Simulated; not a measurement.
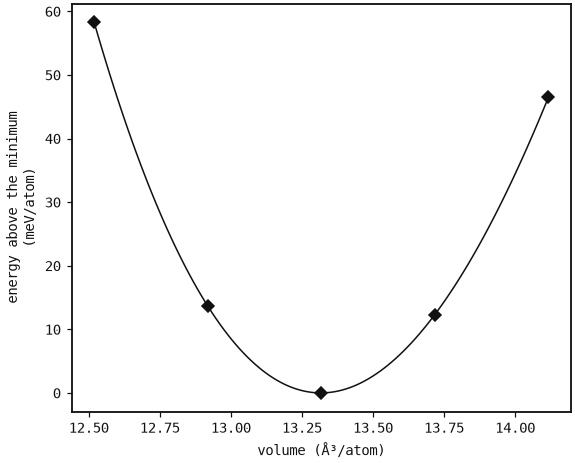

The picture above shows the energy above the minimum against volume for Ru, space group P6_3/mmc (No. 194).

Starting cell:
```xyz
2
Lattice="2.6895 0.0000 0.0000 -1.3448 2.3292 0.0000 0.0000 0.0000 4.2519" Properties=species:S:1:pos:R:3 pbc="T T T"
Ru    0.0000    1.5528    1.0630
Ru    1.3448    0.7764    3.1889
```

Method: third-order Birch-Murnaghan fit to density functional energies at scaled volumes of the given relaxed cell, shape and atoms relaxed at each volume (as far as symmetry leaves them free); energies count from the fitted minimum; plane waves with PAW datasets, Γ-centred k mesh. Level: PBEsol, no spin polarisation.

- wave cutoff: 420 eV
- k mesh: 18×18×10
- occupations: Gaussian
- smearing width: 0.1 eV

From this curve and the settings, what does the calculation give for the pressure at the same points?

The pressure falls from 24.88 GPa at volume 12.519 Å³/atom to −17.54 GPa at 14.117 Å³/atom, and changes sign near 13.32 Å³/atom.

```
volume (Å³/atom)  pressure (GPa)
          12.519           24.88
          12.918           11.37
          13.318            0.01
          13.717           -9.53
          14.117          -17.54
```

Wall time of the runs with 2 atoms in the input, where recorded: PBEsol cell relaxation, 26 s on 2 threads; PBEsol fixed-volume relaxation (4 runs), 37 to 39 s each on one thread. They ran on Arm Neoverse N1. Each time covers all that its run computed. The hosts were shared with other jobs. The program was a development build.
